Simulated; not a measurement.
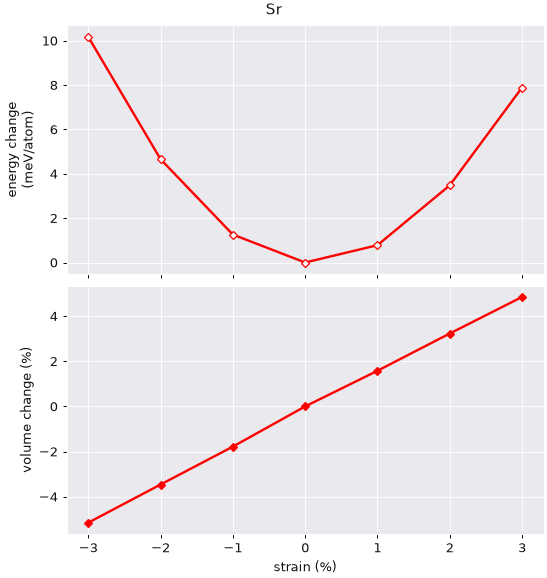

Plotted: energy change and volume change against strain for Sr, space group P6_3/mmc (No. 194).

Structure:
```
CELL_PARAMETERS angstrom
4.19454 0.00000 0.00000
-2.09727 3.63258 0.00000
0.00000 0.00000 6.87853
ATOMIC_POSITIONS crystal
Sr 0.33333 0.66667 0.25000
Sr 0.66667 0.33333 0.75000
```

Method: energy, stress and cell of a relaxed crystal along a series of strains, atoms and what the cell freedom names relaxed within the symmetry; plane waves with PAW datasets, Γ-centred k mesh; energies extrapolated to zero smearing. Level: PBEsol, no spin polarisation.

- wave cutoff: 420 eV
- k mesh: 12×12×8
- occupations: Gaussian
- smearing width: 0.1 eV
- strain kind: biaxial in the ab plane
- cell freedom: length and tilt of c free

Q: Does the undistorted structure sit at the bottom of the curve?

A: Yes: the energy rises on both sides of the starting structure, which is therefore a minimum along this path.

Q: Read off the course of the volume change.

A: It rises from −5.15 % at strain −3 % to 4.85 % at 3 %.

Q: Is there a gap?

A: No, the levels on the k mesh show a metal at every point.

Wall times with 2 atoms in the input: PBEsol single point, 7.7 s; PBEsol cell relaxation (6 runs), 26 to 36 s each. They ran on one thread of Arm Neoverse V1. The times give a sense of scale, and aren't a controlled comparison. The hosts were shared, and the program was a development build.
